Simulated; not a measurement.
The calculation's input:

```
crystal:
  lattice:
    - [1.7227597548, 0.9946358082, 3.0106104349]
    - [-1.7227597548, 0.9946358082, 3.0106104349]
    - [0.0, -1.9892716164, 3.0106104349]
  atoms:
    - { symbol: P, position: [0.2298992379, 0.2298992379, 0.2298992379] }
    - { symbol: P, position: [0.7701007621, 0.7701007621, 0.7701007621] }
basis:
  ecutwfc: 500
kpoints:
  mp_grid: { grid: [15, 15, 15] }
  band_path:
    path:
      - [[0.0, 0.0, 0.0], [0.5, 0.5, 0.5], [0.76056745, 0.23943255, 0.5]]
      - [[0.5, -0.23943255, 0.23943255], [0.5, 0.0, 0.0], [0.0, 0.0, 0.0], [0.36971627, -0.36971627, 0.0]]
      - [[0.63028373, 0.0, 0.36971627], [0.5, 0.0, 0.5], [0.0, 0.0, 0.0]]
    npoints: 14
hamiltonian:
  xc: r2scan
  dispersion: d3bj
scf:
  occupations: { method: gaussian, width: 0.1 }
  n_extra_bands: 6
output:
  forces: true
  stress: true
  eigenvalues: true
  populations: true
  dos: { projected: true, de: 0.02, nscf_kmesh: { grid: [23, 23, 23] } }
  bader: true
  write_density: true
  write_potential: true
  elf: true
  volumetric_format: npy
```

Launched as:

```sh
dft run input.yaml --threads 1 --pin off --max-ram 2560MiB --backend cpu --events-out ev --progress --plain --runs-dir out
```

Below, planes, directions and counts refer to the conventional cell (a = 3.45 Å, b = 3.45 Å, c = 9.03 Å, α = 90.00°, β = 90.00°, γ = 120.00°).

Space group R-3m; a cell that goes back to a database of computed crystals (as listed there, or changed since), not necessarily the ambient phase.

The calculation used DFT r2SCAN+D3(BJ), scalar-relativistic, plane waves, PAW.

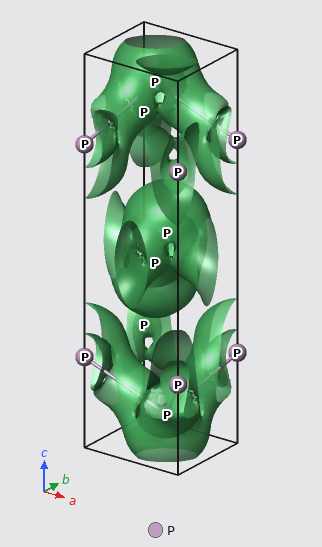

P. Isosurface of the ELF at 0.65 (green), seen slightly off an axis. Core shells and regions of very low density are left out. Sticks mark near contacts.

Core electrons are frozen (PAW), and the valence fields are smoothed inside the atomic spheres.

Where are the electrons localised?

Answer. The surface consists of sheets that run through the cell in two directions, counted in one cell of 6 atoms. Regions shared between cells count once. There are no localised bonds or lone pairs at this value.

Values along some short contacts:
P–P (2.29 Å): the ELF peaks at about 0.90 between the atoms.

Run time: the r2SCAN+D3(BJ) single point behind this (2 atoms in its input) took 45 s on one thread of AMD EPYC 7R13 (Zen 3), with a peak memory of 0.65 GiB. The host was shared, so the time is rough. The program was a development build.
